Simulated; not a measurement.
```
Fe F
1.0
     5.19419    0.00000    0.00000
    -2.59709    4.49830    0.00000
     0.00000    0.00000   13.33495
Fe F
6 18
Direct
  0.33333 0.66667 0.16667
  0.00000 0.00000 0.50000
  0.66667 0.33333 0.83333
  0.00000 0.00000 0.00000
  0.66667 0.33333 0.33333
  0.33333 0.66667 0.66667
  0.66667 0.92263 0.08333
  0.33333 0.25597 0.41667
  0.00000 0.58930 0.75000
  0.07737 0.74403 0.08333
  0.74403 0.07737 0.41667
  0.41070 0.41070 0.75000
  0.25597 0.33333 0.08333
  0.92263 0.66667 0.41667
  0.58930 0.00000 0.75000
  0.00000 0.41070 0.25000
  0.66667 0.74403 0.58333
  0.33333 0.07737 0.91667
  0.58930 0.58930 0.25000
  0.25597 0.92263 0.58333
  0.92263 0.25597 0.91667
  0.41070 0.00000 0.25000
  0.07737 0.33333 0.58333
  0.74403 0.66667 0.91667
```

Space group R-3c; computed pressure about −7 GPa in this cell; computed without spin polarisation; Hubbard U of 5.1 eV on Fe d only.

Method: DFT, PBE+U, PAW, plane waves, scalar-relativistic.

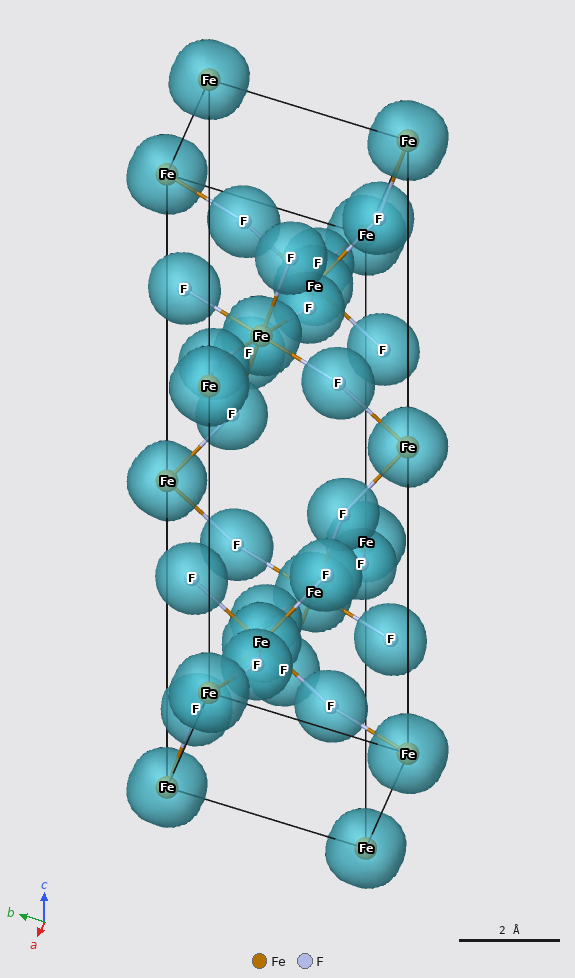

FeF$_{3}$. Isosurface of the valence electron density at 1 e/Å³ (cyan), seen at an oblique angle. Sticks mark near contacts.

Core electrons are frozen (PAW), and the valence fields are smoothed inside the atomic spheres.

How is the density connected at this value?

Answer. At this value the density breaks into separate islands; it holds about 80 % of the electrons treated as valence (semicore included). It bridges none of the near contacts. It is pinched off along the shortest Fe–F (1.92 Å) contacts. On the grid the lowest density along these lines, outside the cores, is 0.53 e/Å³ (Fe–F, 1.92 Å).

The run behind this (8 atoms in its input) needed 7.9 s on 2 threads of Arm Neoverse V1, with a peak memory of 0.44 GiB. Command: `dft run input.yaml --threads 2 --pin off --max-ram 5120MiB --backend cpu --events-out ev --progress --plain --runs-dir out`. The host was shared with other jobs. The program was a development build.
